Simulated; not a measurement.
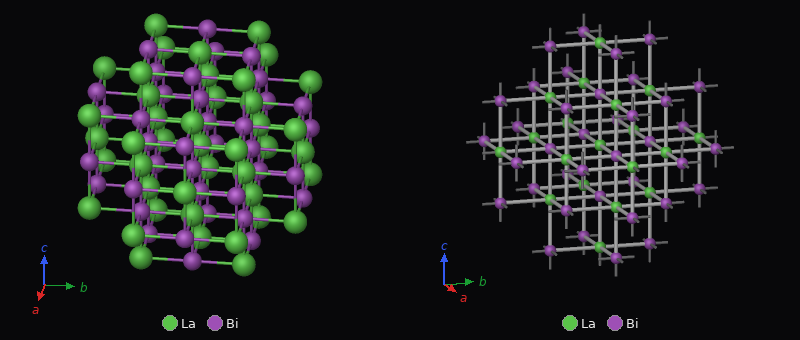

Left: the structure. Right: its underlying net. Nodes are coloured by element. Short stubs are edges that leave the cut-out.

System LaBi (space group Fm-3m, No. 225); source of the atomic positions: the input geometry of an electronic-structure calculation (not necessarily at equilibrium).

Bonds are taken as Bi–La below 3.7 Å; no other contact counts. Atoms with one bond or none are removed and atoms with two bonds are replaced by edges, until no such atom is left.

The result is a uninodal 6-connected, three-periodic net: La and Bi are 6-connected nodes. It is the pcu net, known from NaCl, ReO3 and the B-X framework of perovskite. It is a single net, without interpenetration.

```json
{"node": "La and Bi", "links": "6", "point symbol": "4¹²·6³", "coordination sequence": "6 18 38 66 102 146 198 258"}
```

The run behind this (2 atoms in its input) took 53 s (wall time) on one thread of Arm Neoverse V1. The host was shared, and the program was a development build.
